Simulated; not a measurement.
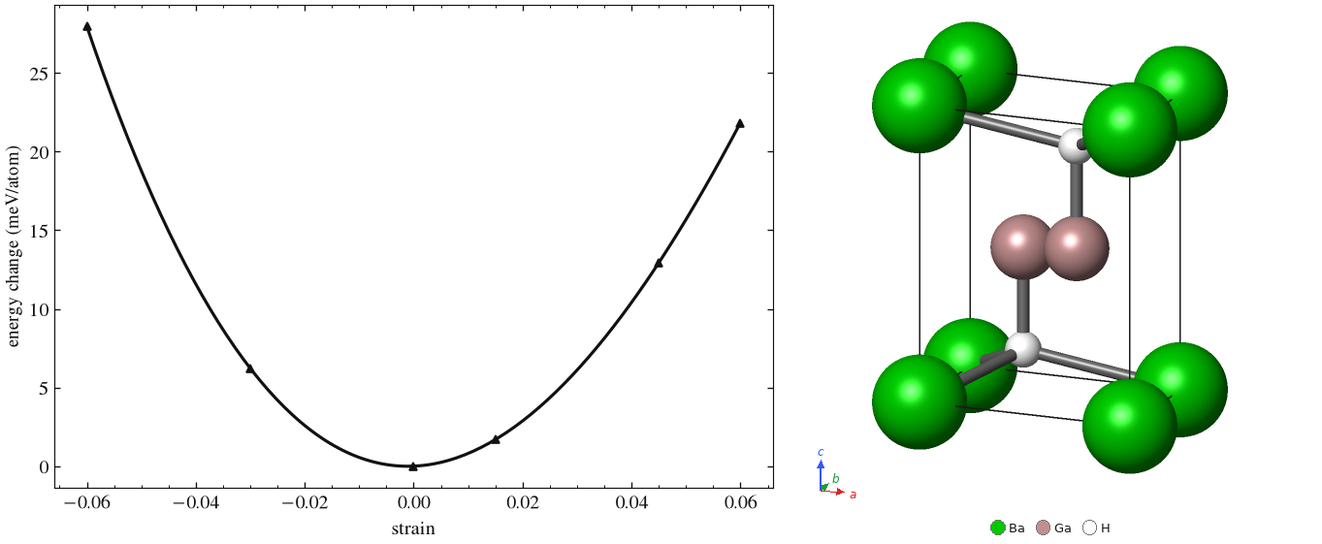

The plot gives the computed energy change against strain for BaGa₂H₂, space group P-3m1 (No. 164). The cell is drawn beside the plot.

Structure:
```xyz
5
Lattice="4.5286 0.0000 0.0000 -2.2643 3.9219 0.0000 0.0000 0.0000 4.8991" Properties=species:S:1:pos:R:3 pbc="T T T"
Ba    0.0000    0.0000    0.0000
Ga    0.0000    2.6146    2.2928
Ga    2.2643    1.3073    2.6063
H     0.0000    2.6146    0.6036
H     2.2643    1.3073    4.2955
```

Computed with an electronic-structure code: homogeneous strain of a crystal along one Voigt pattern with engineering shear, fractional coordinates fixed, by plane-wave density functional theory with PAW datasets, free energies less that of the undisturbed cell, pressure positive in compression; scalar-relativistic. Level: r2SCAN, no spin polarisation.

wave cutoff 500 eV; k mesh 12×12×10; occupations Gaussian; smearing width 0.15 eV; k shift (0, 0, 0) (mesh steps); start as given; strain pattern (0, 0, 1, 0, 0, 0) (xx yy zz yz xz xy with engineering shear).

From this curve and the settings, what does the calculation give for the tensile stress summed over the strain pattern and pressure at the same points?

The tensile stress summed over the strain pattern rises from −9.4 GPa at strain −0.060 to 6.1 GPa at 0.060, and changes sign near −0.001. The pressure falls from 3.822 GPa at strain −0.060 to −2.552 GPa at 0.060, and changes sign near −0.002.

```json
{"strain": "-0.060", "tensile stress summed over the strain pattern (GPa)": "-9.4", "pressure (GPa)": "3.822"}
{"strain": "-0.030", "tensile stress summed over the strain pattern (GPa)": "-4.1", "pressure (GPa)": "1.645"}
{"strain": "0.000", "tensile stress summed over the strain pattern (GPa)": "0.1", "pressure (GPa)": "-0.096"}
{"strain": "0.015", "tensile stress summed over the strain pattern (GPa)": "1.9", "pressure (GPa)": "-0.827"}
{"strain": "0.045", "tensile stress summed over the strain pattern (GPa)": "4.9", "pressure (GPa)": "-2.047"}
{"strain": "0.060", "tensile stress summed over the strain pattern (GPa)": "6.1", "pressure (GPa)": "-2.552"}
```

Note: reference crystal is not relaxed.

Time and hardware: 6 of the runs behind this (r2SCAN single point; inputs of 5 atoms) took 49 to 56 s of wall time each (median 52 s), on one thread of Arm Neoverse V1. Launch command: `dft run input.yaml --threads 1 --pin off --max-ram 2560MiB --backend cpu --events-out ev --progress --plain --runs-dir out`. The hosts were shared, so the times are rough. The program was a development build.
